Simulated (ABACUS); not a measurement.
# TiRh (Pm-3m) in ABACUS: reference runs

Aim: a first look at TiRh with PBE, on the cell as given and on a disturbed one.

Program: ABACUS 3.10.1. These are calculated values, not measurements. Logs are shortened: lines on timing, memory, paths and dates and some standing lists are left out, and cuts for length are marked.

### Step 1. The crystal as given

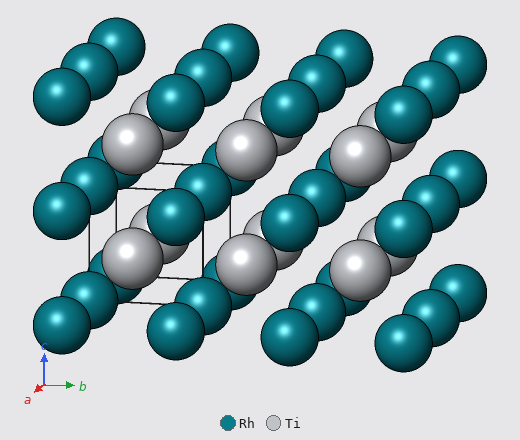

The structure, seen slightly off an axis (rhodium blue, titanium light grey).

The cell comes from a database or a generator and needn't be the stable form of this composition.

### Step 2. Single point, PBE

File INPUT:

```
INPUT_PARAMETERS
suffix              TiRh
calculation         scf
basis_type          pw
pseudo_dir          ./
symmetry            1
dft_functional      pbe
ecutwfc             89
pseudo_rcut         10
nspin               1
nbands              19
ks_solver           dav
smearing_method     fd
smearing_sigma      0.00367493
scf_thr             1e-08
scf_nmax            100
mixing_type         broyden
mixing_beta         0.7
cal_force           1
cal_stress          1
kpar                4
```

File STRU:

```
ATOMIC_SPECIES
Rh 102.9055 Rh.upf
Ti 47.8670 Ti.upf

LATTICE_CONSTANT
1.8897261246

LATTICE_VECTORS
3.1152020000 0.0000000000 0.0000000000
0.0000000000 3.1152020000 0.0000000000
0.0000000000 0.0000000000 3.1152020000

ATOMIC_POSITIONS
Direct

Rh
0.0
1
0.0000000000 0.0000000000 0.0000000000 1 1 1

Ti
0.0
1
0.5000000000 0.5000000000 0.5000000000 1 1 1
```

File KPT:

```
K_POINTS
0
Gamma
9 9 9 0 0 0
```

Potentials or basis: PseudoDojo NC SR 0.4.1 PBE standard, plane waves.

On the command line:

```
OMP_NUM_THREADS=1 mpirun -np 4 abacus > log
```

running log:

```text
ABACUS v3.10.1

               Atomic-orbital Based Ab-initio Computation at UStc

 ------------------------------------------------------------------------------------

 READING GENERAL INFORMATION
                           global_out_dir = OUT.TiRh/
                           global_in_card = INPUT
                               pseudo_dir = ./
                              orbital_dir =
                                    DSIZE = 4
                                    GSIZE = 1

 READING UNITCELL INFORMATION
                                    ntype = 2
                  lattice constant (Bohr) = 1.88973
              lattice constant (Angstrom) = 1

 READING ATOM TYPE 1
                               atom label = Rh
                      L=0, number of zeta = 1
                      L=1, number of zeta = 1
                      L=2, number of zeta = 1
             number of atom for this type = 1

 READING ATOM TYPE 2
                               atom label = Ti
                      L=0, number of zeta = 1
                      L=1, number of zeta = 1
                      L=2, number of zeta = 1
             number of atom for this type = 1

                        TOTAL ATOM NUMBER = 2
DIRECT COORDINATES
    atom                   x                   y                   z     mag                  vx                  vy                  vz
taud_Rh1            0.0000000000        0.0000000000        0.0000000000  0.0000        0.0000000000        0.0000000000        0.0000000000
taud_Ti1            0.5000000000        0.5000000000        0.5000000000  0.0000        0.0000000000        0.0000000000        0.0000000000

                          Volume (Bohr^3) = 204.012
                             Volume (A^3) = 30.2314

 Lattice vectors: (Cartesian coordinate: in unit of a_0)
              +3.1152                  +0                  +0
                   +0             +3.1152                  +0
                   +0                  +0             +3.1152
 Reciprocal vectors: (Cartesian coordinate: in unit of 2 pi/a_0)
            +0.321006                  -0                  +0
                   -0           +0.321006                  -0
                   +0                  -0           +0.321006
 The esolver type has been set to : ksdft_pw

                PAO radial cut off (Bohr) = 10

 Read in pseudopotential file is Rh.upf
                     pseudopotential type = NC
          exchange-correlation functional = PBE
                 nonlocal core correction = 1
                        valence electrons = 17
                                     lmax = 2
                           number of zeta = 4
                     number of projectors = 6
                           L of projector = 0
[... 5 lines left out ...]
                PAO radial cut off (Bohr) = 10

 Read in pseudopotential file is Ti.upf
                     pseudopotential type = NC
          exchange-correlation functional = PBE
[... 169 lines left out ...]
 Ti non-local projectors:
 projector 1 L=0
 projector 2 L=0
 projector 3 L=1
 projector 4 L=1
 projector 5 L=2
 projector 6 L=2
      TOTAL NUMBER OF NONLOCAL PROJECTORS = 36

 Init Non-Local PseudoPotential table :
 Init Non-Local-Pseudopotential done.

                                     npwx = 2945

 Make real space PAO into reciprocal space.
       max mesh points in Pseudopotential = 1001
     dq(describe PAO in reciprocal space) = 0.01
                                    max q = 1136

 number of pseudo atomic orbitals for Rh is 4
WARNING: norm of atomic wavefunction # 3 of atomic type Rh is 0.999998, renormalized
WARNING: norm of atomic wavefunction # 4 of atomic type Rh is 0.999701, renormalized

 number of pseudo atomic orbitals for Ti is 4
WARNING: norm of atomic wavefunction # 3 of atomic type Ti is 0.999984, renormalized
WARNING: norm of atomic wavefunction # 4 of atomic type Ti is 0.999619, renormalized

 -------------------------------------------
 SELF-CONSISTENT
 -------------------------------------------
                                 init_chg = atomic

 PW ALGORITHM --------------- ION=   1  ELEC=   1--------------------------------

 Density error is 0.365968829058
                          Error Threshold = 0.01
----------------------------------------------------------
     Energy           Rydberg                 eV
----------------------------------------------------------
 E_KohnSham     -353.2011648374      -4805.5483820256
 E_Harris       -360.3412908300      -4902.6947799630
 E_Fermi        1.4309361907         19.4688856686
----------------------------------------------------------
[... 111 lines left out ...]
 Density error is 1.6562790925e-10
                          Error Threshold = 1.00043579376e-10
----------------------------------------------------------
     Energy           Rydberg                 eV
----------------------------------------------------------
 E_KohnSham     -353.3949963595      -4808.1855951781
 E_KS(sigma->0) -353.3939223766      -4808.1709828910
 E_Harris       -353.3951021125      -4808.1870340212
 E_band         -19.2425431815       -261.8082312790
 E_one_elec     -99.2606540395       -1350.5104821445
 E_Hartree      65.4548734372        890.5592406143
 E_xc           -55.3146427331       -752.5943240048
 E_Ewald        -264.2724250582      -3595.6108050690
 E_entropy(-TS) -0.0021479658        -0.0292245741
 E_descf        0.0000000000         0.0000000000
 E_exx          0.0000000000         0.0000000000
 E_Fermi        1.3605767035         18.5115957339
----------------------------------------------------------

 charge density convergence is achieved
 final etot is -4808.1855952 eV
 EFERMI = 18.511595734 eV

 STATE ENERGY(eV) AND OCCUPATIONS    NSPIN == 1
 1/9 kpoint (Cartesian) = 0.0000 0.0000 0.0000 (2945 pws)
       1       -60.4215     0.00274348
       2       -39.1042     0.00274348
       3       -28.2838     0.00274348
       4       -28.2838     0.00274348
       5       -28.2838     0.00274348
       6       -15.2544     0.00274348
[... 104 lines left out ...]
       6       -15.2812      0.0329218
[... 11 lines left out ...]
      18        20.2212    4.65261e-17
      19        20.9215    3.85068e-23

[... levels at 3 further k points ...]

------------------------------------------------------------------------------------------
 TOTAL-FORCE (eV/Angstrom)
------------------------------------------------------------------------------------------
                       Rh1         0.0000000000         0.0000000000         0.0000000000
                       Ti1         0.0000000000         0.0000000000         0.0000000000
------------------------------------------------------------------------------------------

----------------------------------------------------------------
 TOTAL-STRESS (KBAR)
----------------------------------------------------------------
        -7.1212065786        -0.0000000000        -0.0000000000
        -0.0000000000        -7.1212065786        -0.0000000000
        -0.0000000000        -0.0000000000        -7.1212065786
----------------------------------------------------------------
 TOTAL-PRESSURE: -7.121207 KBAR

 --------------------------------------------
 !FINAL_ETOT_IS -4808.1855951780917167 eV
 --------------------------------------------
```

Wall time 8.4 s (4 MPI ranks of AMD EPYC 7R43 (Zen 3), shared host); peak memory 0.32 GiB.

What came out:

* Free energy: -4808.1856 eV
* Pressure: -0.7 GPa
* Band gap on the k mesh: none (metal or under the smearing width)

### Step 3. Single point, PBE (atoms moved at random, drawn with an rms of 0.05 Å)

INPUT is that of step 2.

Edit STRU of step 2 so:

```diff
@@ -18,3 +18,3 @@
 1
-0.0000000000 0.0000000000 0.0000000000 1 1 1
+-0.0093810000 0.0090520000 0.0154530000 1 1 1
 
@@ -23,2 +23,2 @@
 1
-0.5000000000 0.5000000000 0.5000000000 1 1 1
+0.5074960000 0.4973840000 0.4860700000 1 1 1
```

KPT is that of step 2.

Potentials or basis: PseudoDojo NC SR 0.4.1 PBE standard, plane waves.

On the command line:

```
OMP_NUM_THREADS=1 mpirun -np 4 abacus > log
```

running log:

```text
ABACUS v3.10.1

               Atomic-orbital Based Ab-initio Computation at UStc

 ------------------------------------------------------------------------------------

 READING GENERAL INFORMATION
                           global_out_dir = OUT.TiRh/
                           global_in_card = INPUT
                               pseudo_dir = ./
                              orbital_dir =
                                    DSIZE = 4
                                    GSIZE = 1

 READING UNITCELL INFORMATION
                                    ntype = 2
                  lattice constant (Bohr) = 1.88973
              lattice constant (Angstrom) = 1

 READING ATOM TYPE 1
                               atom label = Rh
                      L=0, number of zeta = 1
                      L=1, number of zeta = 1
                      L=2, number of zeta = 1
             number of atom for this type = 1

 READING ATOM TYPE 2
                               atom label = Ti
                      L=0, number of zeta = 1
                      L=1, number of zeta = 1
                      L=2, number of zeta = 1
             number of atom for this type = 1

                        TOTAL ATOM NUMBER = 2
DIRECT COORDINATES
    atom                   x                   y                   z     mag                  vx                  vy                  vz
taud_Rh1            0.9906190000        0.0090520000        0.0154530000  0.0000        0.0000000000        0.0000000000        0.0000000000
taud_Ti1            0.5074960000        0.4973840000        0.4860700000  0.0000        0.0000000000        0.0000000000        0.0000000000

                          Volume (Bohr^3) = 204.012
                             Volume (A^3) = 30.2314

 Lattice vectors: (Cartesian coordinate: in unit of a_0)
              +3.1152                  +0                  +0
                   +0             +3.1152                  +0
                   +0                  +0             +3.1152
 Reciprocal vectors: (Cartesian coordinate: in unit of 2 pi/a_0)
            +0.321006                  -0                  +0
                   -0           +0.321006                  -0
                   +0                  -0           +0.321006
 The esolver type has been set to : ksdft_pw

                PAO radial cut off (Bohr) = 10
[... 217 lines left out ...]
 SELF-CONSISTENT
 -------------------------------------------
                                 init_chg = atomic

 PW ALGORITHM --------------- ION=   1  ELEC=   1--------------------------------

 Density error is 0.370168135742
                          Error Threshold = 0.01
----------------------------------------------------------
     Energy           Rydberg                 eV
----------------------------------------------------------
 E_KohnSham     -353.1958990486      -4805.4767372931
 E_Harris       -360.2897614682      -4901.9936870285
 E_Fermi        1.4288355759         19.4403053371
----------------------------------------------------------
[... 87 lines left out ...]
 Density error is 3.01393047777e-09
                          Error Threshold = 4.21994866167e-09
----------------------------------------------------------
     Energy           Rydberg                 eV
----------------------------------------------------------
 E_KohnSham     -353.3931990301      -4808.1611412568
 E_KS(sigma->0) -353.3921200740      -4808.1464613063
 E_Harris       -353.3932814093      -4808.1622620843
 E_band         -19.2412931838       -261.7912241884
 E_one_elec     -99.6269198276       -1355.4937838446
 E_Hartree      65.6433878820        893.1241112195
 E_xc           -55.3216685942       -752.6899157490
 E_Ewald        -264.0858405781      -3593.0721929817
 E_entropy(-TS) -0.0021579122        -0.0293599011
 E_descf        0.0000000000         0.0000000000
 E_exx          0.0000000000         0.0000000000
 E_Fermi        1.3601591297         18.5059143506
----------------------------------------------------------

 charge density convergence is achieved
 final etot is -4808.1611413 eV
 EFERMI = 18.505914351 eV

 STATE ENERGY(eV) AND OCCUPATIONS    NSPIN == 1
 1/92 kpoint (Cartesian) = 0.0000 0.0000 0.0000 (2945 pws)
       1       -60.4266     0.00274348
       2       -39.0838     0.00274348
       3       -28.2961     0.00274348
       4       -28.2909     0.00274348
       5       -28.2841     0.00274348
       6       -15.2393     0.00274348
[... 104 lines left out ...]
       6       -15.2584     0.00548697
[... 11 lines left out ...]
      18        20.5954    3.89052e-21
      19        20.8034    6.08176e-23

[... levels at 86 further k points ...]

------------------------------------------------------------------------------------------
 TOTAL-FORCE (eV/Angstrom)
------------------------------------------------------------------------------------------
                       Rh1         0.2095171165        -0.1450493097        -0.3615070409
                       Ti1        -0.2095171165         0.1450493097         0.3615070409
------------------------------------------------------------------------------------------

----------------------------------------------------------------
 TOTAL-STRESS (KBAR)
----------------------------------------------------------------
         0.8488242294        -0.6837709032        -1.6013153754
        -0.6837709032         2.0974657977         1.1277228290
        -1.6013153754         1.1277228290        -4.2871605605
----------------------------------------------------------------
 TOTAL-PRESSURE: -0.446957 KBAR

 --------------------------------------------
 !FINAL_ETOT_IS -4808.1611412567981461 eV
 --------------------------------------------
```

Wall time 54 s (4 MPI ranks of AMD EPYC 7R43 (Zen 3), shared host); peak memory 0.64 GiB.

Results:

```
Free energy            : -4808.1611 eV
Pressure               : 0.0 GPa
Largest force          : 0.442 eV/Å
Band gap on the k mesh : none (metal or under the smearing width)
```

Forces on the atoms (eV/Å):
```
Rh   0.210 -0.145 -0.362
Ti  -0.210  0.145  0.362
```

Levels at points of the mesh, in eV from the Fermi level:
```csv
k point,band 11,band 12,band 13,band 14,band 15,band 16,band 17,band 18
"(0.00, 0.00, 0.00)",-5.14,-2.40,-2.34,-2.34,0.70,0.76,2.37,2.38
```
